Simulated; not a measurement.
**Geometry relaxation of Bi (part 2 of 2)**

Bi (2 atoms in the cell); DFT, PBE, dispersion d3bj, plane waves, PAW, no spin polarisation; cutoff 420 eV, 12×12×12 k-mesh, Gaussian smearing of 0.1 eV. The structure derives from an entry of the Crystallography Open Database. Some settings of this run were made unusual or wrong on purpose.

Geometry of the input (Å; fractional positions):
```
2.2730  1.3123  3.9540
-2.2730  1.3123  3.9540
0.0000  -2.6246  3.9540
Bi 0.2339  0.2339  0.2339
Bi 0.7661  0.7661  0.7661
```

Log, continued:
```
relax step   5: F+E_penalty+E_count = -24793.99826533 eV  Δ(F+E_penalty+E_count) = -9.867e-5 eV  max|allowed force component| = 2.389e-3 eV/Å  Δτ_max = 0.0038 Å  P = +0.002 GPa  Ω = 69.155 Å³  energy of the carried Pulay correction = +2.983e-4 eV  (35 SCF iters, dr2 threshold 1.86e-8 eV, accepted)
Initial wavefunctions: pseudopotential atomic-orbital guess (no wavefunctions were taken with the density)
iter 1 solved again at ethr=1.70e-7 eV; its pass at ethr=3.10e-3 eV (dr2=5.11e-5 eV) is discarded
SCF iter   1: F=—  HF=-24793.997951 eV  |F-HF|=—  |Δ(HF+E_count)|=         —  Δρ=3.26e-5  dr2=1.40e-7  ethr=1.70e-7  ⟨swp⟩=3.9  Hψ=27975  notcnv=0
preconditioner: auto → Kerker (q_TF=auto, 2.374 Å⁻¹)  [metal: Δε(μ)=0.106 eV  Ē_g=20.382 eV  σ=0.100 eV  W_gap=0.48  n_scr=14 (ndim 1)  ℏωp=24.5 eV  f_vac=0.001  D(μ)=0.23/eV (n_scr^D=0)]
SCF iter   2: F=—  HF=-24793.997956 eV  |F-HF|=—  |Δ(HF+E_count)|=   4.33e-6  Δρ=3.23e-5  dr2=1.36e-7  ethr=4.66e-10  ⟨swp⟩=2.4  Hψ=5443  notcnv=0
SCF iter   3: F=—  HF=-24793.997956 eV  |F-HF|=—  |Δ(HF+E_count)|=  8.26e-10  Δρ=3.22e-5  dr2=1.35e-7  ethr=4.54e-10  ⟨swp⟩=1.0  Hψ=3591  notcnv=0
SCF iter   4: F=—  HF=-24793.997956 eV  |F-HF|=—  |Δ(HF+E_count)|=  7.13e-10  Δρ=3.20e-5  dr2=1.34e-7  ethr=4.50e-10  ⟨swp⟩=1.0  Hψ=3591  notcnv=0
SCF iter   5: F=—  HF=-24793.997956 eV  |F-HF|=—  |Δ(HF+E_count)|=  7.17e-10  Δρ=3.19e-5  dr2=1.32e-7  ethr=4.45e-10  ⟨swp⟩=1.0  Hψ=3591  notcnv=0
SCF iter   6: F=—  HF=-24793.997956 eV  |F-HF|=—  |Δ(HF+E_count)|=  7.46e-10  Δρ=3.17e-5  dr2=1.31e-7  ethr=4.41e-10  ⟨swp⟩=1.0  Hψ=3591  notcnv=0
SCF iter   7: F=—  HF=-24793.997956 eV  |F-HF|=—  |Δ(HF+E_count)|=  7.06e-10  Δρ=3.16e-5  dr2=1.30e-7  ethr=4.37e-10  ⟨swp⟩=1.0  Hψ=3591  notcnv=0
SCF iter   8: F=—  HF=-24793.997956 eV  |F-HF|=—  |Δ(HF+E_count)|=  6.91e-10  Δρ=3.14e-5  dr2=1.28e-7  ethr=4.32e-10  ⟨swp⟩=1.0  Hψ=3591  notcnv=0
SCF iter   9: F=—  HF=-24793.997956 eV  |F-HF|=—  |Δ(HF+E_count)|=  7.09e-10  Δρ=3.13e-5  dr2=1.27e-7  ethr=4.28e-10  ⟨swp⟩=1.0  Hψ=3591  notcnv=0
SCF iter  10: F=—  HF=-24793.997956 eV  |F-HF|=—  |Δ(HF+E_count)|=  6.91e-10  Δρ=3.11e-5  dr2=1.26e-7  ethr=4.23e-10  ⟨swp⟩=1.0  Hψ=3591  notcnv=0
SCF iter  11: F=—  HF=-24793.997956 eV  |F-HF|=—  |Δ(HF+E_count)|=  7.02e-10  Δρ=3.10e-5  dr2=1.24e-7  ethr=4.19e-10  ⟨swp⟩=1.0  Hψ=3591  notcnv=0
SCF iter  12: F=—  HF=-24793.997956 eV  |F-HF|=—  |Δ(HF+E_count)|=  6.98e-10  Δρ=3.08e-5  dr2=1.23e-7  ethr=4.15e-10  ⟨swp⟩=1.0  Hψ=3591  notcnv=0
SCF iter  13: F=—  HF=-24793.997956 eV  |F-HF|=—  |Δ(HF+E_count)|=  6.66e-10  Δρ=3.07e-5  dr2=1.22e-7  ethr=4.11e-10  ⟨swp⟩=1.0  Hψ=3591  notcnv=0
SCF iter  14: F=—  HF=-24793.997956 eV  |F-HF|=—  |Δ(HF+E_count)|=  6.73e-10  Δρ=3.05e-5  dr2=1.21e-7  ethr=4.06e-10  ⟨swp⟩=1.0  Hψ=3591  notcnv=0
SCF iter  15: F=—  HF=-24793.997956 eV  |F-HF|=—  |Δ(HF+E_count)|=  6.84e-10  Δρ=3.04e-5  dr2=1.19e-7  ethr=4.02e-10  ⟨swp⟩=1.0  Hψ=3591  notcnv=0
SCF iter  16: F=—  HF=-24793.997956 eV  |F-HF|=—  |Δ(HF+E_count)|=  6.58e-10  Δρ=3.02e-5  dr2=1.18e-7  ethr=3.98e-10  ⟨swp⟩=1.0  Hψ=3591  notcnv=0
SCF iter  17: F=—  HF=-24793.997956 eV  |F-HF|=—  |Δ(HF+E_count)|=  6.48e-10  Δρ=3.01e-5  dr2=1.17e-7  ethr=3.94e-10  ⟨swp⟩=1.0  Hψ=3591  notcnv=0
SCF iter  18: F=—  HF=-24793.997956 eV  |F-HF|=—  |Δ(HF+E_count)|=  6.80e-10  Δρ=2.99e-5  dr2=1.16e-7  ethr=3.90e-10  ⟨swp⟩=1.0  Hψ=3591  notcnv=0
SCF iter  19: F=—  HF=-24793.997956 eV  |F-HF|=—  |Δ(HF+E_count)|=  6.40e-10  Δρ=2.98e-5  dr2=1.15e-7  ethr=3.86e-10  ⟨swp⟩=1.0  Hψ=3591  notcnv=0
SCF iter  20: F=—  HF=-24793.997956 eV  |F-HF|=—  |Δ(HF+E_count)|=  6.55e-10  Δρ=2.96e-5  dr2=1.14e-7  ethr=3.82e-10  ⟨swp⟩=1.0  Hψ=3591  notcnv=0
SCF iter  21: F=—  HF=-24793.997956 eV  |F-HF|=—  |Δ(HF+E_count)|=  6.33e-10  Δρ=2.95e-5  dr2=1.12e-7  ethr=3.79e-10  ⟨swp⟩=1.0  Hψ=3591  notcnv=0
SCF iter  22: F=—  HF=-24793.997956 eV  |F-HF|=—  |Δ(HF+E_count)|=  6.33e-10  Δρ=2.94e-5  dr2=1.11e-7  ethr=3.75e-10  ⟨swp⟩=1.0  Hψ=3591  notcnv=0
SCF iter  23: F=—  HF=-24793.997956 eV  |F-HF|=—  |Δ(HF+E_count)|=  6.40e-10  Δρ=2.92e-5  dr2=1.10e-7  ethr=3.71e-10  ⟨swp⟩=1.0  Hψ=3591  notcnv=0
SCF iter  24: F=—  HF=-24793.997956 eV  |F-HF|=—  |Δ(HF+E_count)|=  6.26e-10  Δρ=2.91e-5  dr2=1.09e-7  ethr=3.67e-10  ⟨swp⟩=1.0  Hψ=3591  notcnv=0
SCF iter  25: F=—  HF=-24793.997956 eV  |F-HF|=—  |Δ(HF+E_count)|=  6.33e-10  Δρ=2.89e-5  dr2=1.08e-7  ethr=3.63e-10  ⟨swp⟩=1.0  Hψ=3591  notcnv=0
SCF iter  26: F=—  HF=-24793.997956 eV  |F-HF|=—  |Δ(HF+E_count)|=  6.26e-10  Δρ=2.88e-5  dr2=1.07e-7  ethr=3.60e-10  ⟨swp⟩=1.0  Hψ=3591  notcnv=0
SCF iter  27: F=—  HF=-24793.997956 eV  |F-HF|=—  |Δ(HF+E_count)|=  6.15e-10  Δρ=2.87e-5  dr2=1.06e-7  ethr=3.56e-10  ⟨swp⟩=1.0  Hψ=3591  notcnv=0
SCF iter  28: F=—  HF=-24793.997956 eV  |F-HF|=—  |Δ(HF+E_count)|=  5.97e-10  Δρ=2.85e-5  dr2=1.05e-7  ethr=3.53e-10  ⟨swp⟩=1.0  Hψ=3591  notcnv=0
SCF iter  29: F=—  HF=-24793.997956 eV  |F-HF|=—  |Δ(HF+E_count)|=  6.22e-10  Δρ=2.84e-5  dr2=1.04e-7  ethr=3.49e-10  ⟨swp⟩=1.0  Hψ=3591  notcnv=0
SCF iter  30: F=—  HF=-24793.997956 eV  |F-HF|=—  |Δ(HF+E_count)|=  6.04e-10  Δρ=2.82e-5  dr2=1.03e-7  ethr=3.46e-10  ⟨swp⟩=1.0  Hψ=3591  notcnv=0
SCF iter  31: F=—  HF=-24793.997956 eV  |F-HF|=—  |Δ(HF+E_count)|=  3.86e-10  Δρ=2.81e-5  dr2=1.02e-7  ethr=3.42e-10  ⟨swp⟩=1.0  Hψ=7938  notcnv=0
Mixer restart at iter 31: flushing history
iteration 31: the SCF's residuals had fallen too slowly under its mixing. It goes on by minimising its free energy, and can end on another state than longer mixing would; under `scf.algorithm: density_mixing` no SCF does so, but by `scf.convergence.dm_fallback`
SCF iter  32: F=—  HF=-24793.997956 eV  |F-HF|=—  |Δ(HF+E_count)|=   7.41e-8  Δρ=5.26e-6  dr2=1.17e-8  ethr=3.39e-10  ⟨swp⟩=1.0  Hψ=22208  notcnv=0
SCF iter  33: F=—  HF=-24793.997956 eV  |F-HF|=—  |Δ(HF+E_count)|=   5.81e-9  Δρ=7.85e-7  dr2=6.60e-10  ethr=3.90e-11  ⟨swp⟩=1.0  Hψ=9762  notcnv=0
SCF iter  34: F=-24793.997956 eV  HF=-24793.997956 eV  |F-HF|=7.28e-12  |Δ(HF+E_count)|=  3.20e-10  Δρ=8.19e-8  dr2=3.68e-12  ethr=1.00e-12  ⟨swp⟩=5.8  Hψ=18571  notcnv=0
SCF iter  35: F=-24793.997956 eV  HF=-24793.997956 eV  |F-HF|=3.64e-12  |Δ(HF+E_count)|=  3.64e-12  Δρ=8.19e-8  dr2=3.68e-12  ethr=1.00e-12  ⟨swp⟩=5.0  Hψ=18822  notcnv=0
SCF 6 converged in 35 iterations: F = -24793.997956 eV  dr2 = 3.68e-12
relax step   6: F+E_penalty+E_count = -24793.99795590 eV  Δ(F+E_penalty+E_count) = +3.094e-4 eV  max|allowed force component| = 2.378e-3 eV/Å  Δτ_max = 0.0000 Å  P = +0.003 GPa  Ω = 69.155 Å³  stress off target by 1.16e-2 GPa  SCF on the basis re-selected at this cell (its energy is not comparable with the rows above)  (35 SCF iters)
```

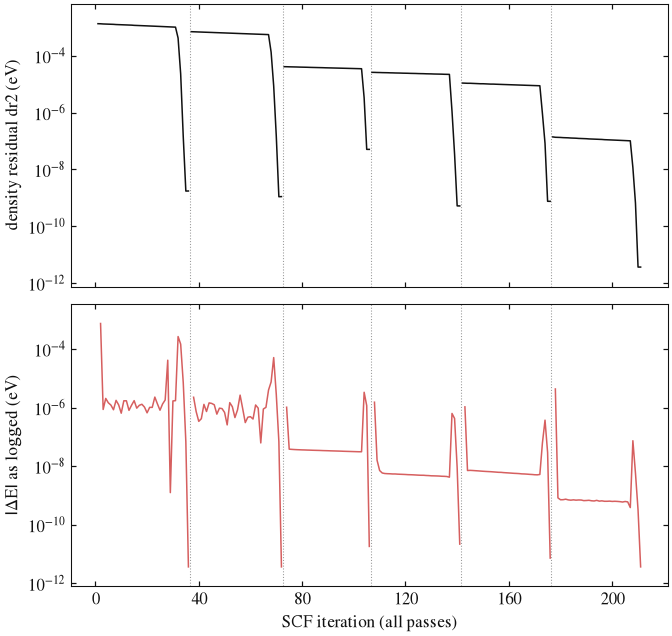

Figure 1. Convergence of the self-consistent field: density residual dr2 and size of the energy change against the SCF iteration. The dotted lines part the SCF passes of the relaxation: geometry steps, rejected trials and re-solves on a re-selected basis. The 6 passes take 34 to 36 iterations each, 211 in all.

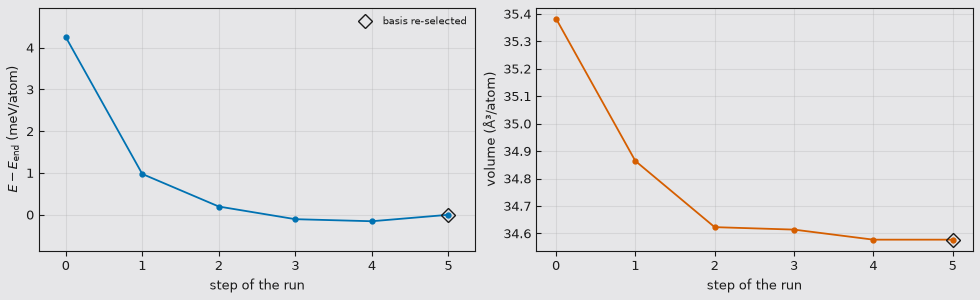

Figure 2. Progress of the relaxation, step by step (the first geometry is step 0 here and step 1 in the log).

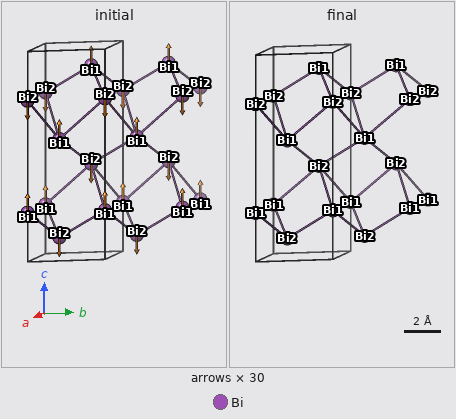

Figure 3. Before (left) and after (right) the relaxation, at one scale (ball-and-stick view of the cell 3 times as large as that of the calculation, set on its symmetry axes, repeated 1 × 2 × 1, seen slightly off an axis). The orange arrows give the displacements (without the part carried along by the change of the cell), magnified 30 times. The largest moves relative to the cell, 0.038 Å, are those of Bi1 and Bi2. The volume changes by −2.3 %, with a = b 4.546 → 4.533 Å (−0.3 %), c 11.862 → 11.661 Å (−1.7 %). Distances before and after: Bi1–Bi2 3.529 → 3.447 Å. Among the angles that change: Bi2–Bi1–Bi2 169.3° → 171.5°, Bi2–Bi1–Bi2 80.2° → 82.2°. The space group stays R-3m (No. 166). The energy falls by 4.4 meV per atom in 4 geometry steps. Largest force component: 0.19 eV/Å at the start, 0.0024 eV/Å at the end. Pressure: −0.32 GPa at the start and 0.00 GPa at the end. A last SCF at the same geometry on a re-selected plane-wave basis shifts the energy by +0.2 meV per atom. (Atoms are counted from 1 in the order of the input.)

```
basis re-selected at this cell: Δ(F+E_penalty+E_count) = +3.094e-4 eV, ΔP = +0.001 GPa vs the last step (what re-selecting the basis moved, of the pressure what is left beyond the Pulay correction that the steps carried, after the strain that the cell walked since its last selection, with what the two solves' SCF thresholds leave and, on support functions, any second-order correction that the steps lacked; it is no measure of the basis error at this ecutwfc). This SCF's stress stands 1.16e-2 GPa from its target on what of the cell is left free (relax.cell.stress_tol is 5.00e-2 GPa) and its largest allowed force component is 2.38e-3 eV/Å (relax.f_tol is 5.00e-3 eV/Å): within both
SCF converged after 35 iterations
Free energy (F): -24793.997956 eV
Harris-Foulkes:  -24793.997956 eV  (|F-HF|=3.64e-12)
Internal energy: -24793.996792 eV  (E = F + TS)
E sigma→0 (E₀):  -24793.997374 eV
Entropy (-TS):   -0.001163 eV (-0.582 meV/atom)
Fermi energy:    9.969824 eV
--- Per-component energies (eV) ---
  E_band       = -210.704870
  E_kinetic    = 605.222561
  E_local      = -3077.700203  (includes V_loc(G=0)·N_el)
  E_nonlocal   = 1118.977129
  E_hartree    = 1001.698392
  E_xc         = -302.498993
  E_vxc        = -288.464080  (∫ρ·V_xc dr)
  E_paw        = -21326.418695  (= ΣΔE_a)
  E_vpaw       = -572.136088  (= ΣTr[D̂ρ^β])
  E_aug_tail   = -0.000877  (compensation charges beyond the density's cutoff)
  E_ewald      = -2812.352207
  E_disp       = -0.923899  (pairwise vdW)
  E_smearing   = -0.001163  (= −TS)
  E_closure    = 0.000000  (closes the sum)
  Σ components = -24793.997956   (vs F -24793.997956, Δ=0.00e0)
--- Forces (eV/Å), atoms counted from 1 ---
  atom   1  Bi     0.00000000    -0.00000000    -0.00237837
  atom   2  Bi    -0.00000000     0.00000000     0.00237837
  max |Σ_I F_I| component: 2.91e-17 eV/Å
--- Stress (GPa, compression-positive) ---
        0.010336      -0.000000      -0.000000
       -0.000000       0.010336      -0.000000
       -0.000000      -0.000000      -0.011638
  P = ⅓ Tr σ = 0.0030 GPa (0.030 kbar)
--- Band table (eV; the first three rows and the last of 189) ---
  k-point 0: bands = ["-12.9798", "-12.9798", "-12.8262", "-12.8262", "-12.8156", "-12.6381", "-12.6313", "-12.6313", "-12.5042", "-12.5042", "-3.1665", "2.5819", "8.4647", "8.7362", "8.7362", "12.7287", "13.0185", "13.0185", "15.4780"]
  k-point 1: bands = ["-12.9739", "-12.9729", "-12.8236", "-12.8223", "-12.8121", "-12.6412", "-12.6345", "-12.6338", "-12.5119", "-12.5106", "-3.1003", "2.4194", "8.5001", "8.7394", "8.7517", "12.5652", "12.6838", "12.8245", "15.2172"]
  k-point 2: bands = ["-12.9568", "-12.9528", "-12.8165", "-12.8112", "-12.8016", "-12.6512", "-12.6439", "-12.6403", "-12.5339", "-12.5289", "-2.9029", "1.9736", "8.5716", "8.7544", "8.8156", "11.8924", "12.2338", "12.3475", "14.9952"]
  k-point 188: bands = ["-12.8644", "-12.8644", "-12.7802", "-12.7802", "-12.7644", "-12.6860", "-12.6690", "-12.6690", "-12.6309", "-12.6309", "-1.7357", "-0.1597", "9.1795", "9.4523", "9.4523", "10.4912", "10.4912", "10.5373", "17.2587"]
--- Relaxed structure (5 steps of the walk, 5 accepted, 1 SCFs on fresh bases) ---
  F+E_penalty+E_count = -24793.99795590 eV   max|allowed force component| = 2.378e-3 eV/Å   (the final SCF, on the basis selected at the relaxed cell)
  cell:  # Å, volume = 69.1549 Å³
    - [2.2662906149339603, 1.3084434966104281, 3.886878519295754]
    - [-2.2662906149339603, 1.3084434966104281, 3.886878519295754]
    - [-1.2644027505720648e-34, -2.616886993171705, 3.886878519312299]
  atoms:
    - { symbol: Bi, position: [0.23711522199615487, 0.23711522199615487, 0.23711522199615484] }
    - { symbol: Bi, position: [0.7628847780038449, 0.7628847780038449, 0.762884778003845] }
```

Trajectory as extended XYZ (Å, eV, eV/Å), 6 frames, from step=1 to step=6:
```
2
Lattice="2.2730 1.3123 3.9540 -2.2730 1.3123 3.9540 0.0000 -2.6246 3.9540" Properties=species:S:1:pos:R:3:forces:R:3 step=1 energy=-24793.98944 pressure_GPa=-0.32
Bi    0.0000    0.0000    2.7744    0.0000   0.0000   0.1894
Bi    0.0000    0.0000    9.0876    0.0000   0.0000  -0.1894
2
Lattice="2.2570 1.3031 3.9516 -2.2570 1.3031 3.9516 0.0000 -2.6061 3.9516" Properties=species:S:1:pos:R:3:forces:R:3 step=2 energy=-24793.99600 pressure_GPa=-0.28
Bi    0.0000    0.0000    2.8084    0.0000   0.0000  -0.0497
Bi    0.0000    0.0000    9.0465    0.0000   0.0000   0.0497
2
Lattice="2.2578 1.3036 3.9213 -2.2578 1.3036 3.9213 0.0000 -2.6071 3.9213" Properties=species:S:1:pos:R:3:forces:R:3 step=3 energy=-24793.99756 pressure_GPa=0.08
Bi    0.0000    0.0000    2.7840    0.0000   0.0000   0.0134
Bi    0.0000    0.0000    8.9798    0.0000   0.0000  -0.0134
2
Lattice="2.2649 1.3076 3.8958 -2.2649 1.3076 3.8958 0.0000 -2.6153 3.8958" Properties=species:S:1:pos:R:3:forces:R:3 step=4 energy=-24793.99817 pressure_GPa=0.03
Bi    0.0000    0.0000    2.7676    0.0000   0.0000   0.0172
Bi    0.0000    0.0000    8.9199    0.0000   0.0000  -0.0172
2
Lattice="2.2663 1.3084 3.8869 -2.2663 1.3084 3.8869 0.0000 -2.6169 3.8869" Properties=species:S:1:pos:R:3:forces:R:3 step=5 energy=-24793.99826 pressure_GPa=0.00
Bi    0.0000    0.0000    2.7649    0.0000   0.0000  -0.0024
Bi    0.0000    0.0000    8.8957    0.0000   0.0000   0.0024
2
Lattice="2.2663 1.3084 3.8869 -2.2663 1.3084 3.8869 0.0000 -2.6169 3.8869" Properties=species:S:1:pos:R:3:forces:R:3 step=6 energy=-24793.99796 pressure_GPa=0.00
Bi    0.0000    0.0000    2.7649    0.0000   0.0000  -0.0024
Bi    0.0000    0.0000    8.8957    0.0000   0.0000   0.0024
```

Outcome:

| quantity | value |
| --- | --- |
| outcome | converged |
| space group (tolerance 0.01 Å) | R-3m (166) |
| electrons treated | 30 |
| free energy | −24793.9980 eV |
| Fermi energy | 9.970 eV |
| gap on the k-point mesh | none (metallic) |
| pressure | 0.00 GPa |
| final volume | 69.15 Å³ |
| largest force (length of the vector) at the end | 0.002 eV/Å |
| final cell | a = 4.686 Å, b = 4.686 Å, c = 4.686 Å, α = 57.85°, β = 57.85°, γ = 57.85° |
| wall time | 5.2 min |
| peak memory | 0.85 GiB |

Diagnosis:

This input holds a deliberate fault: mixing far too weak (`scf.mixing`). So small a step barely moves the density in each iteration. The program still converged; that alone doesn't make its numbers results for the intended system. The electronic state found may not be the lowest one.

Hardware: one thread of Intel Xeon at 2.6 GHz (Ice Lake). The host was shared with other jobs. The program was a development build.
